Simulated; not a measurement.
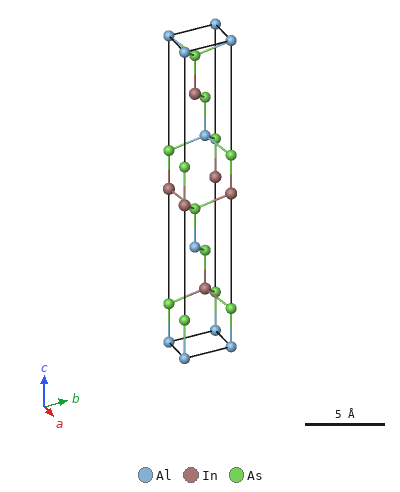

**Figure 1.** The input geometry (ball-and-stick view of the cell 3 times as large as that of the calculation, set on its symmetry axes, seen slightly off an axis). An atom can appear more than once, as a periodic image.

**Geometry relaxation of AlInAs$_{2}$ (part 1 of 2)**

The run: geometry relaxation of AlInAs$_{2}$ (4 atoms in the cell). Method and program: DFT r2SCAN, scalar-relativistic, plane waves, PAW, no spin polarisation.

The structure was made by swapping elements on the sites of another compound; it need not be a known phase. It belongs to a series of runs on one base structure; here: Ga -> In on all its sites, cell and atoms relaxed.

## The program's output
```
basis.fft_grid_basis auto: the FFT boxes are laid along the combinations [[1, 0, -1], [0, 1, -1], [0, 0, 1]] of the cell's own vectors, 4.122, 4.122 and 7.138 Å long. The dense box has 32×32×54 points. Along the cell's own vectors, as sized, it would have 54×54×54, 2.85 times as many. Of the 6 symmetry operations that the crystal satisfies within crystal.symmetry.tolerance (time reversal apart; of a slab, those that keep its plane) the dense box along the cell's own vectors carries 6, and the one as laid loses 4 of those. basis.fft_grid_basis: typed keeps the cell's own vectors: state it where this run's energies or levels are differenced outside the engine with another run's, or held beside a run that keeps those vectors.
Engine: dft, x86_64-unknown-linux-gnu
Pseudopotentials: kind: paw
Pseudopotential: Al, paw, valence charge 3, recommended cutoff 500 eV (meta_gga), Al.paw
Pseudopotential: In, paw, valence charge 13, recommended cutoff 500 eV (meta_gga), In.paw
Pseudopotential: As, paw, valence charge 15, recommended cutoff 500 eV (meta_gga), As.paw
Functional definition: r2SCAN
  parameter k0 = 0.174
  parameter k1 = 0.065
  parameter a1 = 4.9479
  exchange = r2scan_x(k0 = k0, k1 = k1, a1 = a1)
  correlation = r2scan_c
Crystal: 4 atoms, lattice volume = 99.025 Å³
Basis set: ecut = 500 eV, 2503 PW (Γ), FFT grids on a1−a3, a2−a3, a3, exchange–correlation on 128×128×216 points (64 copies of the dense FFT grid, shifted against one another)
Bands: 28, of which v1, the nominal top of the filled ones, is band 23 counted from 1 (22 counted from 0)
Symmetry: 6 space group operations
Space group: R3m (ITA 160), of the structure as read, at distance tolerance 4.6e-5 Å
k-points: 32 of 216 (time reversal used)
Non-local potential: Al, projectors of the file, l = 0: 2, l = 1: 2, l = 2: 1
Non-local potential: In, projectors of the file, l = 0: 2, l = 1: 2, l = 2: 2, l = 3: 2
Non-local potential: As, projectors of the file, l = 0: 2, l = 1: 2, l = 2: 3, l = 3: 1
PAW form: soft (Blöchl's): semilocal exchange-correlation on the pseudo side does not see the compensation charge
PAW frozen core: Al, regenerated for the run's functional (the file was generated under x = pbe(κ = 0.804, μ = 0.2195149727645171), c = pbe(β = 0.06672455060314922))
PAW frozen core: In, regenerated for the run's functional (the file was generated under x = pbe(κ = 0.804, μ = 0.2195149727645171), c = pbe(β = 0.06672455060314922))
PAW frozen core: As, regenerated for the run's functional (the file was generated under x = pbe(κ = 0.804, μ = 0.2195149727645171), c = pbe(β = 0.06672455060314922))
PAW one-centre angular grid: Al, 302 points (default); XC on 160 Gauss nodes
PAW one-centre angular grid: In, 590 points (default); XC on 289 of its mesh's 2783 points in the sphere
PAW one-centre angular grid: As, 590 points (default); XC on 160 Gauss nodes
Initial density: superposition of atomic densities (neutral atoms: chi_scale 0, normalization atom), corrected by the library's trained network
Initial wavefunctions: pseudopotential atomic-orbital guess
Functional: x = r2scan, c = r2scan; τ floored in thin density (d = 2e-4 eV/Å³)
SCF iter   1: F=—  HF=-15883.111072 eV  |F-HF|=—  |Δ(HF+E_count)|=         —  Δρ=5.00e-3  dr2=2.66e-2  dr2_τ=1.95e-2  ethr=1.77e-3  ⟨swp⟩=6.4  Hψ=4116  notcnv=0
preconditioner: auto → Resta (q_TF=auto, 2.401 Å⁻¹)  ε∞=3.1  [insulator: Δε(μ)=1.314 eV  Ē_g=13.022 eV  σ=0.100 eV  W_gap=1.00  n_scr=28 (ndim 8)  ℏωp=19.0 eV  f_vac=0.040  D(μ)=0.00/eV (n_scr^D=0)  ε∞_Penn≈3.1]
SCF iter   2: F=—  HF=-15883.138292 eV  |F-HF|=—  |Δ(HF+E_count)|=   2.72e-2  Δρ=2.29e-3  dr2=6.34e-3  dr2_τ=8.40e-5  ethr=5.79e-5  ⟨swp⟩=2.0  Hψ=2016  notcnv=0  defer=32
SCF iter   3: F=—  HF=-15883.137419 eV  |F-HF|=—  |Δ(HF+E_count)|=   8.73e-4  Δρ=8.75e-4  dr2=1.03e-3  dr2_τ=1.33e-5  ethr=1.38e-5  ⟨swp⟩=2.8  Hψ=1519  notcnv=0  defer=32
SCF iter   4: F=—  HF=-15883.137353 eV  |F-HF|=—  |Δ(HF+E_count)|=   6.57e-5  Δρ=2.39e-4  dr2=5.80e-5  dr2_τ=1.37e-6  ethr=2.23e-6  ⟨swp⟩=2.0  Hψ=1111  notcnv=0  defer=32
SCF iter   5: F=—  HF=-15883.137367 eV  |F-HF|=—  |Δ(HF+E_count)|=   1.45e-5  Δρ=7.30e-5  dr2=6.77e-6  dr2_τ=1.08e-7  ethr=1.26e-7  ⟨swp⟩=3.0  Hψ=1607  notcnv=0  defer=32
SCF iter   6: F=—  HF=-15883.137370 eV  |F-HF|=—  |Δ(HF+E_count)|=   2.79e-6  Δρ=1.29e-5  dr2=2.37e-7  dr2_τ=6.87e-9  ethr=1.47e-8  ⟨swp⟩=2.0  Hψ=1180  notcnv=0  defer=32
SCF iter   7: F=-15883.137370 eV  HF=-15883.137370 eV  |F-HF|=2.99e-8  |Δ(HF+E_count)|=   1.37e-7  Δρ=4.62e-6  dr2=3.85e-8  dr2_τ=2.44e-9  ethr=2.17e-10  ⟨swp⟩=9.5  Hψ=4225  notcnv=0
SCF 1 converged in 7 iterations: F = -15883.137370 eV  dr2 = 3.85e-8
  greatest PAW one-centre occupation: 0.999 electrons in one spin orbital (limit 2), on the As atom at site 2 (counted from 0), in its partial waves of l = 2
relax step   1: F+E_penalty+E_count = -15883.13737035 eV  Δ(F+E_penalty+E_count) = +0.000e0 eV  max|allowed force component| = 1.390e0 eV/Å  Δτ_max = 0.0000 Å  P = +2.973 GPa  Ω = 99.025 Å³  (7 SCF iters, dr2 threshold 1.00e-7 eV, accepted)
Crystal: 4 atoms, lattice volume = 104.014 Å³
Basis set: ecut = 500 eV, 2683 PW (Γ), FFT grids on a1−a3, a2−a3, a3, exchange–correlation on 128×128×216 points (64 copies of the dense FFT grid, shifted against one another)
Initial density: handed on by an earlier stage of this run
Initial wavefunctions: those handed on with the density
iter 1 solved again at ethr=1.61e-4 eV; its pass at ethr=3.10e-3 eV (dr2=7.39e-2 eV) is discarded
SCF iter   1: F=—  HF=-15883.012718 eV  |F-HF|=—  |Δ(HF+E_count)|=         —  Δρ=7.76e-3  dr2=7.42e-2  dr2_τ=1.37e-1  ethr=1.61e-4  ⟨swp⟩=1.0  Hψ=4828  notcnv=0
preconditioner: auto → Resta (q_TF=auto, 2.381 Å⁻¹)  ε∞=3.2  [insulator: Δε(μ)=0.951 eV  Ē_g=12.585 eV  σ=0.100 eV  W_gap=1.00  n_scr=28 (ndim 8)  ℏωp=18.6 eV  f_vac=0.059  D(μ)=0.00/eV (n_scr^D=0)  ε∞_Penn≈3.2]
SCF iter   2: F=—  HF=-15883.249062 eV  |F-HF|=—  |Δ(HF+E_count)|=   2.36e-1  Δρ=4.51e-3  dr2=1.71e-2  dr2_τ=2.52e-4  ethr=1.61e-4  ⟨swp⟩=2.2  Hψ=1319  notcnv=0
SCF iter   3: F=—  HF=-15883.249272 eV  |F-HF|=—  |Δ(HF+E_count)|=   2.09e-4  Δρ=1.63e-3  dr2=3.20e-3  dr2_τ=3.18e-5  ethr=3.71e-5  ⟨swp⟩=2.7  Hψ=1482  notcnv=0
SCF iter   4: F=—  HF=-15883.249536 eV  |F-HF|=—  |Δ(HF+E_count)|=   2.64e-4  Δρ=3.67e-4  dr2=1.61e-4  dr2_τ=2.87e-6  ethr=6.96e-6  ⟨swp⟩=2.8  Hψ=1624  notcnv=0
SCF iter   5: F=—  HF=-15883.249545 eV  |F-HF|=—  |Δ(HF+E_count)|=   9.11e-6  Δρ=1.61e-4  dr2=2.99e-5  dr2_τ=5.01e-7  ethr=3.50e-7  ⟨swp⟩=2.0  Hψ=1632  notcnv=0
SCF iter   6: F=—  HF=-15883.249552 eV  |F-HF|=—  |Δ(HF+E_count)|=   6.78e-6  Δρ=4.94e-5  dr2=3.16e-6  dr2_τ=7.43e-8  ethr=6.51e-8  ⟨swp⟩=2.0  Hψ=1632  notcnv=0
SCF iter   7: F=-15883.249554 eV  HF=-15883.249554 eV  |F-HF|=1.14e-7  |Δ(HF+E_count)|=   1.89e-6  Δρ=1.21e-5  dr2=2.47e-7  dr2_τ=1.68e-8  ethr=8.70e-10  ⟨swp⟩=4.2  Hψ=4478  notcnv=0
SCF 2 converged in 7 iterations: F = -15883.249554 eV  dr2 = 2.47e-7
relax step   2: F+E_penalty+E_count = -15883.24955355 eV  Δ(F+E_penalty+E_count) = -1.122e-1 eV  max|allowed force component| = 7.415e-1 eV/Å  Δτ_max = 0.1686 Å  P = -1.266 GPa  Ω = 104.014 Å³  energy of the carried Pulay correction = -3.833e-4 eV  (7 SCF iters, dr2 threshold 4.00e-7 eV, accepted)
Crystal: 4 atoms, lattice volume = 102.702 Å³
Basis set: ecut = 500 eV, 2599 PW (Γ), FFT grids on a1−a3, a2−a3, a3, exchange–correlation on 128×128×216 points (64 copies of the dense FFT grid, shifted against one another)
iter 1 solved again at ethr=2.01e-5 eV; its pass at ethr=3.10e-3 eV (dr2=9.23e-3 eV) is discarded
SCF iter   1: F=—  HF=-15883.284397 eV  |F-HF|=—  |Δ(HF+E_count)|=         —  Δρ=3.02e-3  dr2=9.15e-3  dr2_τ=2.76e-2  ethr=2.01e-5  ⟨swp⟩=1.4  Hψ=4520  notcnv=0
preconditioner: auto → Resta (q_TF=auto, 2.386 Å⁻¹)  ε∞=3.2  [insulator: Δε(μ)=1.005 eV  Ē_g=12.704 eV  σ=0.100 eV  W_gap=1.00  n_scr=28 (ndim 8)  ℏωp=18.7 eV  f_vac=0.039  D(μ)=0.00/eV (n_scr^D=0)  ε∞_Penn≈3.2]
SCF iter   2: F=—  HF=-15883.303361 eV  |F-HF|=—  |Δ(HF+E_count)|=   1.90e-2  Δρ=1.79e-3  dr2=3.09e-3  dr2_τ=3.88e-5  ethr=1.99e-5  ⟨swp⟩=2.0  Hψ=1437  notcnv=0
SCF iter   3: F=—  HF=-15883.303339 eV  |F-HF|=—  |Δ(HF+E_count)|=   2.20e-5  Δρ=4.67e-4  dr2=2.74e-4  dr2_τ=2.82e-5  ethr=6.72e-6  ⟨swp⟩=3.0  Hψ=1632  notcnv=0
SCF iter   4: F=—  HF=-15883.303302 eV  |F-HF|=—  |Δ(HF+E_count)|=   3.70e-5  Δρ=1.47e-4  dr2=2.56e-5  dr2_τ=4.38e-7  ethr=5.96e-7  ⟨swp⟩=2.0  Hψ=1632  notcnv=0
SCF iter   5: F=—  HF=-15883.303304 eV  |F-HF|=—  |Δ(HF+E_count)|=   1.60e-6  Δρ=7.31e-5  dr2=5.86e-6  dr2_τ=9.85e-8  ethr=5.56e-8  ⟨swp⟩=2.0  Hψ=1626  notcnv=0
SCF iter   6: F=—  HF=-15883.303306 eV  |F-HF|=—  |Δ(HF+E_count)|=   2.11e-6  Δρ=1.83e-5  dr2=6.24e-7  dr2_τ=3.44e-8  ethr=1.27e-8  ⟨swp⟩=2.0  Hψ=1632  notcnv=0
SCF iter   7: F=-15883.303306 eV  HF=-15883.303306 eV  |F-HF|=9.61e-9  |Δ(HF+E_count)|=   1.39e-7  Δρ=4.63e-6  dr2=2.79e-8  dr2_τ=5.57e-10  ethr=8.70e-10  ⟨swp⟩=5.5  Hψ=3684  notcnv=0
SCF 3 converged in 7 iterations: F = -15883.303306 eV  dr2 = 2.79e-8
relax step   3: F+E_penalty+E_count = -15883.30330626 eV  Δ(F+E_penalty+E_count) = -5.375e-2 eV  max|allowed force component| = 1.092e-1 eV/Å  Δτ_max = 0.0631 Å  P = -0.306 GPa  Ω = 102.702 Å³  energy of the carried Pulay correction = -2.844e-4 eV  (7 SCF iters, dr2 threshold 4.00e-7 eV, accepted)
Crystal: 4 atoms, lattice volume = 102.234 Å³
iter 1 solved again at ethr=1.10e-6 eV; its pass at ethr=3.10e-3 eV (dr2=5.04e-4 eV) is discarded
SCF iter   1: F=—  HF=-15883.302316 eV  |F-HF|=—  |Δ(HF+E_count)|=         —  Δρ=7.17e-4  dr2=5.14e-4  dr2_τ=2.32e-3  ethr=1.10e-6  ⟨swp⟩=2.0  Hψ=4601  notcnv=0
preconditioner: auto → Resta (q_TF=auto, 2.388 Å⁻¹)  ε∞=3.2  [insulator: Δε(μ)=1.061 eV  Ē_g=12.738 eV  σ=0.100 eV  W_gap=1.00  n_scr=28 (ndim 8)  ℏωp=18.7 eV  f_vac=0.040  D(μ)=0.00/eV (n_scr^D=0)  ε∞_Penn≈3.2]
SCF iter   2: F=—  HF=-15883.304863 eV  |F-HF|=—  |Δ(HF+E_count)|=   2.55e-3  Δρ=3.23e-4  dr2=1.17e-4  dr2_τ=4.97e-6  ethr=1.10e-6  ⟨swp⟩=2.1  Hψ=1315  notcnv=0
SCF iter   3: F=—  HF=-15883.304861 eV  |F-HF|=—  |Δ(HF+E_count)|=   1.45e-6  Δρ=1.81e-4  dr2=3.68e-5  dr2_τ=3.93e-7  ethr=2.55e-7  ⟨swp⟩=1.0  Hψ=897  notcnv=0
SCF iter   4: F=—  HF=-15883.304865 eV  |F-HF|=—  |Δ(HF+E_count)|=   3.91e-6  Δρ=2.50e-5  dr2=6.17e-7  dr2_τ=2.59e-8  ethr=8.00e-8  ⟨swp⟩=2.0  Hψ=1149  notcnv=0
SCF iter   5: F=-15883.304866 eV  HF=-15883.304866 eV  |F-HF|=4.47e-8  |Δ(HF+E_count)|=   2.46e-7  Δρ=1.25e-5  dr2=1.76e-7  dr2_τ=2.50e-9  ethr=8.70e-10  ⟨swp⟩=6.5  Hψ=4185  notcnv=0
SCF 4 converged in 5 iterations: F = -15883.304866 eV  dr2 = 1.76e-7
relax step   4: F+E_penalty+E_count = -15883.30486554 eV  Δ(F+E_penalty+E_count) = -1.559e-3 eV  max|allowed force component| = 3.008e-2 eV/Å  Δτ_max = 0.0097 Å  P = -0.011 GPa  Ω = 102.234 Å³  energy of the carried Pulay correction = -2.488e-4 eV  (5 SCF iters, dr2 threshold 4.00e-7 eV, accepted)
Initial wavefunctions: pseudopotential atomic-orbital guess (no wavefunctions were taken with the density)
iter 1 solved again at ethr=6.31e-8 eV; its pass at ethr=3.10e-3 eV (dr2=2.90e-5 eV) is discarded
SCF iter   1: F=—  HF=-15883.305138 eV  |F-HF|=—  |Δ(HF+E_count)|=         —  Δρ=3.54e-5  dr2=2.37e-7  dr2_τ=2.66e-7  ethr=6.31e-8  ⟨swp⟩=3.1  Hψ=6447  notcnv=0
preconditioner: auto → Resta (q_TF=auto, 2.388 Å⁻¹)  ε∞=3.2  [insulator: Δε(μ)=1.063 eV  Ē_g=12.735 eV  σ=0.100 eV  W_gap=1.00  n_scr=28 (ndim 8)  ℏωp=18.7 eV  f_vac=0.041  D(μ)=0.00/eV (n_scr^D=0)  ε∞_Penn≈3.2]
SCF iter   2: F=—  HF=-15883.305144 eV  |F-HF|=—  |Δ(HF+E_count)|=   6.40e-6  Δρ=1.85e-5  dr2=7.50e-8  dr2_τ=5.25e-8  ethr=5.15e-10  ⟨swp⟩=2.0  Hψ=1632  notcnv=0
SCF iter   3: F=—  HF=-15883.305146 eV  |F-HF|=—  |Δ(HF+E_count)|=   1.51e-6  Δρ=7.00e-6  dr2=1.91e-8  dr2_τ=6.14e-9  ethr=1.63e-10  ⟨swp⟩=2.0  Hψ=1135  notcnv=0
SCF iter   4: F=-15883.305146 eV  HF=-15883.305146 eV  |F-HF|=4.81e-9  |Δ(HF+E_count)|=   1.99e-7  Δρ=1.09e-6  dr2=8.63e-10  dr2_τ=1.46e-10  ethr=8.70e-12  ⟨swp⟩=3.3  Hψ=3588  notcnv=0
SCF 5 converged in 4 iterations: F = -15883.305146 eV  dr2 = 8.63e-10
relax step   5: F+E_penalty+E_count = -15883.30514573 eV  Δ(F+E_penalty+E_count) = -2.802e-4 eV  max|allowed force component| = 3.020e-2 eV/Å  Δτ_max = 0.0000 Å  P = -0.009 GPa  Ω = 102.234 Å³  stress off target by 1.35e-1 GPa  SCF on the basis re-selected at this cell (its energy is not comparable with the rows above)  (4 SCF iters)
```

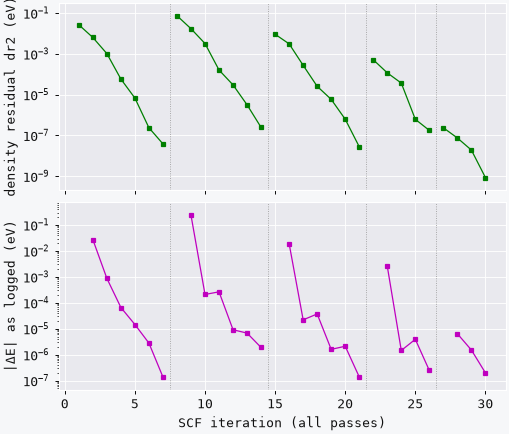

**Figure 2.** Convergence of the self-consistent field: density residual dr2 and size of the energy change against the SCF iteration. The dotted lines part the SCF passes of the relaxation: geometry steps, rejected trials and re-solves on a re-selected basis. The 5 passes take 4 to 7 iterations each, 30 in all.

The r2SCAN cell relaxation behind this (4 atoms in its input) needed 40 s of wall time on 2 threads of virtual AMD Turin (Zen 5), with a peak memory of 0.66 GiB. Launch command: `dft run input.yaml --threads 2 --pin off --max-ram 5120MiB --backend cpu --events-out ev --progress --plain --runs-dir out`. The host was shared with other jobs. The program was a development build.
